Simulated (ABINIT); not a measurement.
# GeSe (Fm-3m) in ABINIT: settings compared

Aim: see how the results for GeSe move with the level of theory and the settings. Levels: LDA, PBEsol. Tasks: equation of state.

Everything below comes from runs of ABINIT 10.8.3 (patched build). Logs are shortened: lines on timing, memory, paths and dates and some standing lists are left out, and cuts for length are marked. The log counts tension as positive stress, the text compression.

**1. The structure**

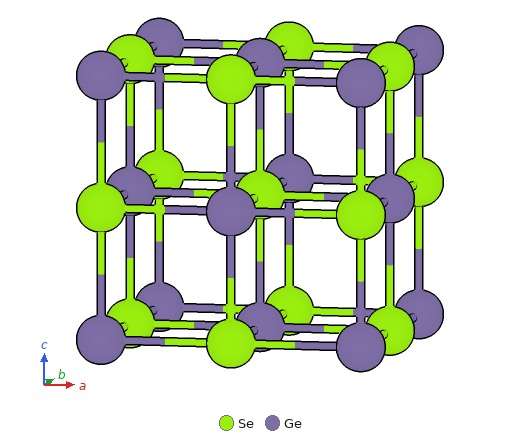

The structure, seen slightly off an axis (selenium green, germanium purple).

Measurements of this composition are mostly on another form, of space group No. 62.

**2. Equation of state, LDA**

run.abi reads:

```
ndtset 7
getwfk -1
scalecart1 3*0.9795861087
scalecart2 3*0.9864848297
scalecart3 3*0.9932883884
scalecart4 3*1.0000000000
scalecart5 3*1.0066227096
scalecart6 3*1.0131594038
scalecart7 3*1.0196128224

pp_dirpath "./"
pseudos "Se.LDA_PW-JTH.xml, Ge.LDA_PW-JTH.xml"

acell 7.5055258742 7.5055258742 7.5055258742
rprim
     0.0000000000     0.7071067812     0.7071067812
     0.7071067812     0.0000000000     0.7071067812
     0.7071067812     0.7071067812     0.0000000000
ntypat 2
znucl 34 32
natom 2
typat 1 2
xred
     0.5000000000     0.5000000000     0.5000000000
     0.0000000000     0.0000000000     0.0000000000

ecut 22.0
pawecutdg 44.0

kptopt 1
ngkpt 8 8 8
nshiftk 1
shiftk 0.0 0.0 0.0

ixc 7

nband 14
occopt 3
tsmear 0.00183747

nstep 100
tolvrs 1.0e-9

iomode 3
prtwf 1
prtden 0
prteig 0
prtebands 0
enunit 1
```

Potentials or basis: JTH PAW LDA v2.0.

On the command line:

```console
$ abinit run.abi > log 2>&1
```

run.abo:

```text
.Version 10.8.3 of ABINIT
 DATASET    1 : space group Fm -3 m (#225); Bravais cF (face-center cubic)
================================================================================
 Values of the parameters that define the memory need for DATASET  1.
     intxc =       0    ionmov =       0      iscf =      17    lmnmax =      18
     lnmax =       6     mgfft =      32  mpssoang =       3    mqgrid =    3001
     natom =       2  nloc_mem =       2    nspden =       1   nspinor =       1
    nsppol =       1      nsym =      48    n1xccc =       1    ntypat =       2
    occopt =       3   xclevel =       1
       mpw =        1397          nfft =       32768          nkpt =          29
 PAW method is used; the additional fine FFT grid is defined by:
   mgfftf=        45    nfftf =     91125
================================================================================
================================================================================
[... 71 lines left out ...]
 DATASET    7 : space group Fm -3 m (#225); Bravais cF (face-center cubic)
================================================================================
 Values of the parameters that define the memory need for DATASET  7.
     intxc =       0    ionmov =       0      iscf =      17    lmnmax =      18
     lnmax =       6     mgfft =      36  mpssoang =       3    mqgrid =    3001
     natom =       2  nloc_mem =       2    nspden =       1   nspinor =       1
    nsppol =       1      nsym =      48    n1xccc =       1    ntypat =       2
    occopt =       3   xclevel =       1
       mpw =        1587          nfft =       46656          nkpt =          29
 PAW method is used; the additional fine FFT grid is defined by:
   mgfftf=        48    nfftf =    110592
================================================================================
================================================================================

--------------------------------------------------------------------------------
------------- Echo of variables that govern the present computation ------------
--------------------------------------------------------------------------------
 -outvars: echo values of preprocessed input variables --------
            acell      7.5055258742E+00  7.5055258742E+00  7.5055258742E+00 Bohr
              amu      7.89600000E+01  7.26100000E+01
             ecut      2.20000000E+01 Hartree
           enunit           1
           getwfk          -1
              ixc           7
           jdtset        1    2    3    4    5    6    7
         kptrlatt        8    0    0      0    8    0      0    0    8
          kptrlen1     5.88184711E+01
          kptrlen2     5.92326993E+01
          kptrlen3     5.96412136E+01
          kptrlen4     6.00442070E+01
          kptrlen5     6.04418623E+01
          kptrlen6     6.08343530E+01
          kptrlen7     6.12218434E+01
            natom           2
            nband          14
           ndtset           7
            ngfft1         32      32      32
[... 151 lines left out ...]
iteration_state: {dtset: 1, }
solver: {iscf: 17, nstep: 100, nline: 4, wfoptalg: 10, }
tolerances: {tolvrs: 1.00E-09, }
...
[... 889 lines left out ...]
 getcut: wavevector=  0.0000  0.0000  0.0000  ngfft=  36  36  36
         ecut(hartree)=     22.000   => boxcut(ratio)=   2.24216

 getcut : COMMENT -
  Note that boxcut > 2.2 ; recall that boxcut=Gcut(box)/Gcut(sphere) = 2
  is sufficient for exact treatment of convolution.
  Such a large boxcut is a waste : you could raise ecut
  e.g. ecut=   27.650115 Hartrees makes boxcut=2

 Fine grid specifications (used for densities):

 getcut: wavevector=  0.0000  0.0000  0.0000  ngfft=  48  48  48
         ecut(hartree)=     44.000   => boxcut(ratio)=   2.11393
--------------------------------------------------------------------------------
[... 172 lines left out ...]
 getcut: wavevector=  0.0000  0.0000  0.0000  ngfft=  36  36  36
         ecut(hartree)=     22.000   => boxcut(ratio)=   2.22797

 getcut : COMMENT -
  Note that boxcut > 2.2 ; recall that boxcut=Gcut(box)/Gcut(sphere) = 2
  is sufficient for exact treatment of convolution.
  Such a large boxcut is a waste : you could raise ecut
  e.g. ecut=   27.301212 Hartrees makes boxcut=2

 Fine grid specifications (used for densities):

 getcut: wavevector=  0.0000  0.0000  0.0000  ngfft=  48  48  48
         ecut(hartree)=     44.000   => boxcut(ratio)=   2.10055
--------------------------------------------------------------------------------
[... 141 lines left out ...]
-Cartesian components of stress tensor (GPa)         [Pressure= -6.5430E+00 GPa]
- sigma(1 1)=  6.54295566E+00  sigma(3 2)=  0.00000000E+00
- sigma(2 2)=  6.54295566E+00  sigma(3 1)=  0.00000000E+00
- sigma(3 3)=  6.54295566E+00  sigma(2 1)=  0.00000000E+00

== END DATASET(S) ==============================================================
================================================================================

 -outvars: echo values of variables after computation  --------
            acell      7.5055258742E+00  7.5055258742E+00  7.5055258742E+00 Bohr
           etotal1    -1.0551306444E+02
           etotal2    -1.0551304223E+02
           etotal3    -1.0551272243E+02
           etotal4    -1.0551215892E+02
           etotal5    -1.0551135851E+02
           etotal6    -1.0551035729E+02
           etotal7    -1.0550917202E+02
            fcart1    -0.0000000000E+00 -0.0000000000E+00 -0.0000000000E+00
                      -0.0000000000E+00 -0.0000000000E+00 -0.0000000000E+00
            fcart2    -0.0000000000E+00 -0.0000000000E+00 -0.0000000000E+00
                      -0.0000000000E+00 -0.0000000000E+00 -0.0000000000E+00
            fcart3    -0.0000000000E+00 -0.0000000000E+00 -0.0000000000E+00
                      -0.0000000000E+00 -0.0000000000E+00 -0.0000000000E+00
            fcart4    -0.0000000000E+00 -0.0000000000E+00 -0.0000000000E+00
                      -0.0000000000E+00 -0.0000000000E+00 -0.0000000000E+00
            fcart5    -0.0000000000E+00 -0.0000000000E+00 -0.0000000000E+00
                      -0.0000000000E+00 -0.0000000000E+00 -0.0000000000E+00
[... 38 lines left out ...]
                       0.0000000000E+00  0.0000000000E+00  0.0000000000E+00
           xangst1     2.7511221857E+00  2.7511221857E+00  2.7511221857E+00
                       0.0000000000E+00  0.0000000000E+00  0.0000000000E+00
           xangst2     2.7704969239E+00  2.7704969239E+00  2.7704969239E+00
                       0.0000000000E+00  0.0000000000E+00  0.0000000000E+00
           xangst3     2.7896044032E+00  2.7896044032E+00  2.7896044032E+00
                       0.0000000000E+00  0.0000000000E+00  0.0000000000E+00
           xangst4     2.8084536533E+00  2.8084536533E+00  2.8084536533E+00
                       0.0000000000E+00  0.0000000000E+00  0.0000000000E+00
           xangst5     2.8270532263E+00  2.8270532263E+00  2.8270532263E+00
                       0.0000000000E+00  0.0000000000E+00  0.0000000000E+00
           xangst6     2.8454112290E+00  2.8454112290E+00  2.8454112290E+00
                       0.0000000000E+00  0.0000000000E+00  0.0000000000E+00
           xangst7     2.8635353561E+00  2.8635353561E+00  2.8635353561E+00
                       0.0000000000E+00  0.0000000000E+00  0.0000000000E+00
             xred      5.0000000000E-01  5.0000000000E-01  5.0000000000E-01
                       0.0000000000E+00  0.0000000000E+00  0.0000000000E+00
 Calculation completed.
```

Run time: 93 s. Hardware: 1 thread of Intel Xeon Platinum 8488C (Sapphire Rapids), shared host; peak memory 0.15 GiB.

Results:

```yaml
Equilibrium_volume: 21.00 Å³/atom
Bulk_modulus: 72 GPa
Pressure_derivative_of_the_bulk_modulus: 4.4
```

Energy against volume, from the lowest point:
```csv
volume (Å³/atom),energy (meV/atom)
20.822,0.00
21.265,0.30
21.708,4.65
22.151,12.32
22.594,23.21
23.037,36.83
23.481,52.96
```

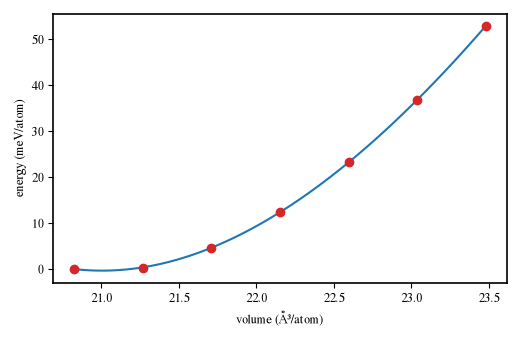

Energy against volume with the fitted curve.

Caveat: pressures at fixed basis lie under the slope of the energies.

**3. Equation of state, PBEsol**

Changes to run.abi since step 2:

```diff
@@ -11,3 +11,3 @@
 pp_dirpath "./"
-pseudos "Se.LDA_PW-JTH.xml, Ge.LDA_PW-JTH.xml"
+pseudos "Se.GGA_PBE-JTH.xml, Ge.GGA_PBE-JTH.xml"
 
@@ -28,2 +28,3 @@
 pawecutdg 44.0
+pawxcdev 0
 
@@ -34,3 +35,3 @@
 
-ixc 7
+ixc -116133
```

Potentials or basis: JTH PAW PBE v2.0.

On the command line:

```console
$ abinit run.abi > log 2>&1
```

run.abo:

```text
.Version 10.8.3 of ABINIT
 DATASET    1 : space group Fm -3 m (#225); Bravais cF (face-center cubic)
================================================================================
 Values of the parameters that define the memory need for DATASET  1.
     intxc =       0    ionmov =       0      iscf =      17    lmnmax =      18
     lnmax =       6     mgfft =      32  mpssoang =       3    mqgrid =    3001
     natom =       2  nloc_mem =       2    nspden =       1   nspinor =       1
    nsppol =       1      nsym =      48    n1xccc =       1    ntypat =       2
    occopt =       3   xclevel =       2
       mpw =        1397          nfft =       32768          nkpt =          29
 PAW method is used; the additional fine FFT grid is defined by:
   mgfftf=        45    nfftf =     91125
================================================================================
================================================================================
[... 71 lines left out ...]
 DATASET    7 : space group Fm -3 m (#225); Bravais cF (face-center cubic)
================================================================================
 Values of the parameters that define the memory need for DATASET  7.
     intxc =       0    ionmov =       0      iscf =      17    lmnmax =      18
     lnmax =       6     mgfft =      36  mpssoang =       3    mqgrid =    3001
     natom =       2  nloc_mem =       2    nspden =       1   nspinor =       1
    nsppol =       1      nsym =      48    n1xccc =       1    ntypat =       2
    occopt =       3   xclevel =       2
       mpw =        1587          nfft =       46656          nkpt =          29
 PAW method is used; the additional fine FFT grid is defined by:
   mgfftf=        48    nfftf =    110592
================================================================================
================================================================================

--------------------------------------------------------------------------------
------------- Echo of variables that govern the present computation ------------
--------------------------------------------------------------------------------
 -outvars: echo values of preprocessed input variables --------
            acell      7.5055258742E+00  7.5055258742E+00  7.5055258742E+00 Bohr
              amu      7.89600000E+01  7.26100000E+01
             ecut      2.20000000E+01 Hartree
           enunit           1
           getwfk          -1
              ixc     -116133
           jdtset        1    2    3    4    5    6    7
         kptrlatt        8    0    0      0    8    0      0    0    8
          kptrlen1     5.88184711E+01
          kptrlen2     5.92326993E+01
          kptrlen3     5.96412136E+01
          kptrlen4     6.00442070E+01
          kptrlen5     6.04418623E+01
          kptrlen6     6.08343530E+01
          kptrlen7     6.12218434E+01
            natom           2
            nband          14
           ndtset           7
            ngfft1         32      32      32
            ngfft2         32      32      32
            ngfft3         32      32      32
            ngfft4         32      32      32
            ngfft5         32      32      32
            ngfft6         36      36      36
            ngfft7         36      36      36
          ngfftdg1         45      45      45
          ngfftdg2         48      48      48
          ngfftdg3         48      48      48
          ngfftdg4         48      48      48
          ngfftdg5         48      48      48
          ngfftdg6         48      48      48
[... 65 lines left out ...]
             xred      5.0000000000E-01  5.0000000000E-01  5.0000000000E-01
                       0.0000000000E+00  0.0000000000E+00  0.0000000000E+00
            znucl       34.00000   32.00000

================================================================================

 chkinp: Checking input parameters for consistency, jdtset=   1.

 chkinp: Checking input parameters for consistency, jdtset=   2.
[... 36 lines left out ...]
 getcut: wavevector=  0.0000  0.0000  0.0000  ngfft=  45  45  45
         ecut(hartree)=     44.000   => boxcut(ratio)=   2.00418

--- Pseudopotential description ------------------------------------------------
- pspini: atom type   1  psp file is ./Se.GGA_PBE-JTH.xml
 Pseudopotential format is: paw10
 basis_size (lnmax)=  4 (lmn_size=  8), orbitals=   0   0   1   1
 Spheres core radius: rc_sph= 2.21132333
 Shapefunction is BESSEL type: shapef(r,l)=aa(1,l)*jl(q(1,l)*r)+aa(2,l)*jl(q(2,l)*r)
 Radius for shape functions =  2.00656599
 Compensation charge density is not taken into account in XC energy/potential

- pspini: atom type   2  psp file is ./Ge.GGA_PBE-JTH.xml
 Pseudopotential format is: paw10
 basis_size (lnmax)=  6 (lmn_size= 18), orbitals=   0   0   1   1   2   2
 Spheres core radius: rc_sph= 2.30476891
 Shapefunction is SIN type: shapef(r)=[sin(pi*r/rshp)/(pi*r/rshp)]**2
 Radius for shape functions =  1.99988291
 Compensation charge density is not taken into account in XC energy/potential

   1.02915514E+03                                ecore*ucvol(ha*bohr**3)
--------------------------------------------------------------------------------

[... 880 lines left out ...]
 getcut: wavevector=  0.0000  0.0000  0.0000  ngfft=  36  36  36
         ecut(hartree)=     22.000   => boxcut(ratio)=   2.24216

 getcut : COMMENT -
  Note that boxcut > 2.2 ; recall that boxcut=Gcut(box)/Gcut(sphere) = 2
  is sufficient for exact treatment of convolution.
  Such a large boxcut is a waste : you could raise ecut
  e.g. ecut=   27.650115 Hartrees makes boxcut=2

 Fine grid specifications (used for densities):

 getcut: wavevector=  0.0000  0.0000  0.0000  ngfft=  48  48  48
         ecut(hartree)=     44.000   => boxcut(ratio)=   2.11393
--------------------------------------------------------------------------------
[... 169 lines left out ...]
 getcut: wavevector=  0.0000  0.0000  0.0000  ngfft=  36  36  36
         ecut(hartree)=     22.000   => boxcut(ratio)=   2.22797

 getcut : COMMENT -
  Note that boxcut > 2.2 ; recall that boxcut=Gcut(box)/Gcut(sphere) = 2
  is sufficient for exact treatment of convolution.
  Such a large boxcut is a waste : you could raise ecut
  e.g. ecut=   27.301212 Hartrees makes boxcut=2

 Fine grid specifications (used for densities):

 getcut: wavevector=  0.0000  0.0000  0.0000  ngfft=  48  48  48
         ecut(hartree)=     44.000   => boxcut(ratio)=   2.10055
--------------------------------------------------------------------------------
[... 141 lines left out ...]
-Cartesian components of stress tensor (GPa)         [Pressure= -5.1348E+00 GPa]
- sigma(1 1)=  5.13480583E+00  sigma(3 2)=  0.00000000E+00
- sigma(2 2)=  5.13480583E+00  sigma(3 1)=  0.00000000E+00
- sigma(3 3)=  5.13480583E+00  sigma(2 1)=  0.00000000E+00

== END DATASET(S) ==============================================================
================================================================================

 -outvars: echo values of variables after computation  --------
            acell      7.5055258742E+00  7.5055258742E+00  7.5055258742E+00 Bohr
           etotal1    -1.0515686470E+02
           etotal2    -1.0515718746E+02
           etotal3    -1.0515720015E+02
           etotal4    -1.0515695646E+02
           etotal5    -1.0515646556E+02
           etotal6    -1.0515576293E+02
           etotal7    -1.0515486711E+02
            fcart1    -0.0000000000E+00 -0.0000000000E+00 -0.0000000000E+00
                      -0.0000000000E+00 -0.0000000000E+00 -0.0000000000E+00
            fcart2    -0.0000000000E+00 -0.0000000000E+00 -0.0000000000E+00
                      -0.0000000000E+00 -0.0000000000E+00 -0.0000000000E+00
            fcart3    -0.0000000000E+00 -0.0000000000E+00 -0.0000000000E+00
                      -0.0000000000E+00 -0.0000000000E+00 -0.0000000000E+00
            fcart4    -0.0000000000E+00 -0.0000000000E+00 -0.0000000000E+00
                      -0.0000000000E+00 -0.0000000000E+00 -0.0000000000E+00
            fcart5    -0.0000000000E+00 -0.0000000000E+00 -0.0000000000E+00
                      -0.0000000000E+00 -0.0000000000E+00 -0.0000000000E+00
[... 38 lines left out ...]
                       0.0000000000E+00  0.0000000000E+00  0.0000000000E+00
           xangst1     2.7511221857E+00  2.7511221857E+00  2.7511221857E+00
                       0.0000000000E+00  0.0000000000E+00  0.0000000000E+00
           xangst2     2.7704969239E+00  2.7704969239E+00  2.7704969239E+00
                       0.0000000000E+00  0.0000000000E+00  0.0000000000E+00
           xangst3     2.7896044032E+00  2.7896044032E+00  2.7896044032E+00
                       0.0000000000E+00  0.0000000000E+00  0.0000000000E+00
           xangst4     2.8084536533E+00  2.8084536533E+00  2.8084536533E+00
                       0.0000000000E+00  0.0000000000E+00  0.0000000000E+00
           xangst5     2.8270532263E+00  2.8270532263E+00  2.8270532263E+00
                       0.0000000000E+00  0.0000000000E+00  0.0000000000E+00
           xangst6     2.8454112290E+00  2.8454112290E+00  2.8454112290E+00
                       0.0000000000E+00  0.0000000000E+00  0.0000000000E+00
           xangst7     2.8635353561E+00  2.8635353561E+00  2.8635353561E+00
                       0.0000000000E+00  0.0000000000E+00  0.0000000000E+00
             xred      5.0000000000E-01  5.0000000000E-01  5.0000000000E-01
                       0.0000000000E+00  0.0000000000E+00  0.0000000000E+00
 Calculation completed.
```

Run time: 2.2 min. Hardware: 1 thread of Intel Xeon Platinum 8488C (Sapphire Rapids), shared host; peak memory 0.17 GiB.

Results:

```yaml
Equilibrium_volume: 21.51 Å³/atom
Bulk_modulus: 67 GPa
Pressure_derivative_of_the_bulk_modulus: 4.4
```

Energy against volume, from the lowest point:
| volume (Å³/atom) | energy (meV/atom) |
| --- | --- |
| 20.822 | 4.56 |
| 21.265 | 0.17 |
| 21.708 | 0.00 |
| 22.151 | 3.32 |
| 22.594 | 9.99 |
| 23.037 | 19.55 |
| 23.481 | 31.74 |

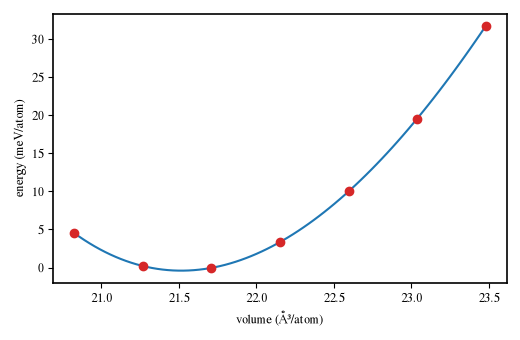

E(V) and its fit.

Caveat: pressures at fixed basis lie under the slope of the energies; the PAW data sets were made with another functional, which shifts forces and pressure a little. Zero-point motion and thermal expansion aren't in these numbers.
